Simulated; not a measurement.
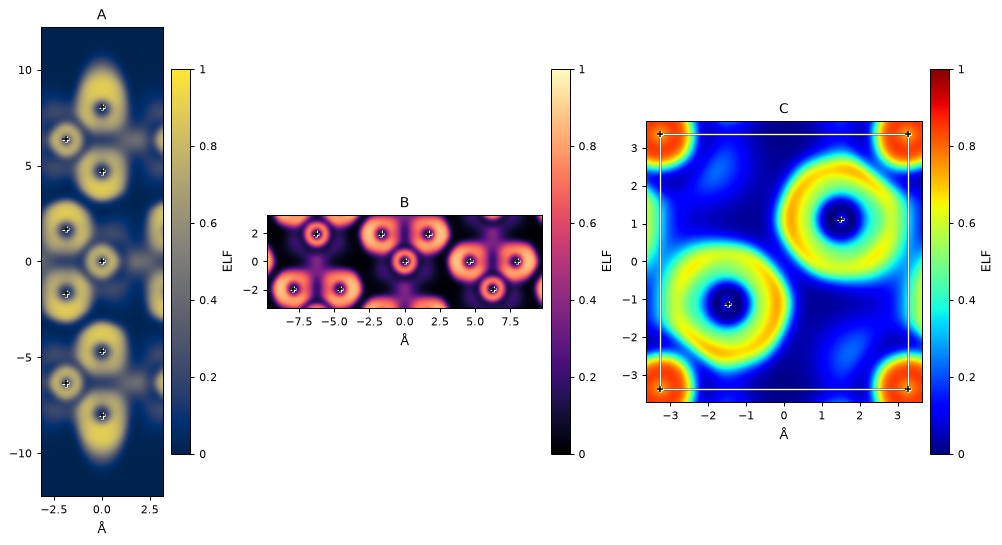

The ELF of 3 systems, each on a plane through atoms (crosses mark nuclei in the plane).

Level of theory: DFT PBE+D3(BJ), scalar-relativistic, plane waves, PAW.

System 1: MoSe₂ (slab), the (110) plane of the calculation cell, a cut from vacuum to vacuum. Computed without spin polarisation.

```
CELL_PARAMETERS angstrom
3.27670 0.00000 0.00000
-1.63835 2.83771 0.00000
0.00000 0.00000 31.08004
ATOMIC_POSITIONS crystal
Se 0.66667 0.33333 0.24131
Mo 0.33333 0.66667 0.29518
Se 0.66667 0.33333 0.34905
Se 0.33333 0.66667 0.44613
Mo 0.66667 0.33333 0.50000
Se 0.33333 0.66667 0.55387
Se 0.66667 0.33333 0.65095
Mo 0.33333 0.66667 0.70482
Se 0.66667 0.33333 0.75869
```

System 2: TaSe₂, the (110) plane of the conventional cell. Space group R3m; a cell that goes back to a database of computed crystals (as listed there, or changed since), not necessarily the ambient phase; computed without spin polarisation.

```
CELL_PARAMETERS angstrom
3.42343 0.00000 0.00000
-1.71172 2.96478 0.00000
0.00000 0.00000 18.81401
ATOMIC_POSITIONS crystal
Ta 0.00000 0.00000 0.00001
Ta 0.66667 0.33333 0.33334
Ta 0.33333 0.66667 0.66667
Se 0.00000 0.00000 0.24417
Se 0.66667 0.33333 0.57750
Se 0.33333 0.66667 0.91083
Se 0.33333 0.66667 0.08950
Se 0.00000 0.00000 0.42283
Se 0.66667 0.33333 0.75616
```

System 3: HfTe₂, the (110) plane of the conventional cell. Space group P-3m1; a cell that goes back to a database of computed crystals (as listed there, or changed since), not necessarily the ambient phase.

```cif
data_structure
_symmetry_space_group_name_H-M 'P 1'
_symmetry_Int_Tables_number 1
_cell_length_a 3.8886
_cell_length_b 3.8886
_cell_length_c 6.5688
_cell_angle_alpha 90.000
_cell_angle_beta 90.000
_cell_angle_gamma 120.000
_cell_volume 86.02
loop_
_atom_site_label
_atom_site_type_symbol
_atom_site_fract_x
_atom_site_fract_y
_atom_site_fract_z
_atom_site_occupancy
Hf1 Hf 0.00000 0.00000 0.00000 1
Te1 Te 0.33333 0.66667 0.27278 1
Te2 Te 0.66667 0.33333 0.72722 1
```

Question: Which map belongs to which system?

Answer: Panel A is system 1, MoSe₂: the plane holds Se and Mo. Mo–Se (2.53 Å): the ELF is about 0.50 at the midpoint. Panel B is system 2, TaSe₂: the plane holds Ta and Se. Ta–Se (2.59 Å): the ELF is about 0.50 at the midpoint. Panel C is system 3, HfTe₂: the plane holds Hf and Te. Hf–Te (2.87 Å): the ELF peaks at about 0.70 in the valence shell of Te, 1.3 Å from its nucleus, and is about 0.55 at the midpoint.

Run times: 3 timed runs behind this (inputs of 3 to 9 atoms) needed 30 to 48 s of wall time each, on 1 to 2 threads of Arm Neoverse V2. Of these: PBE+D3(BJ) cell relaxation (3 atoms), 30 s on one thread; PBE+D3(BJ) single point (9 atoms), 36 s on one thread. Launch command of the longest: `dft run input.yaml --threads 2 --pin off --max-ram 5120MiB --backend cpu --events-out ev --progress --plain --runs-dir out`. The times give a sense of scale, and aren't a controlled comparison. The hosts were shared, and the program was a development build.
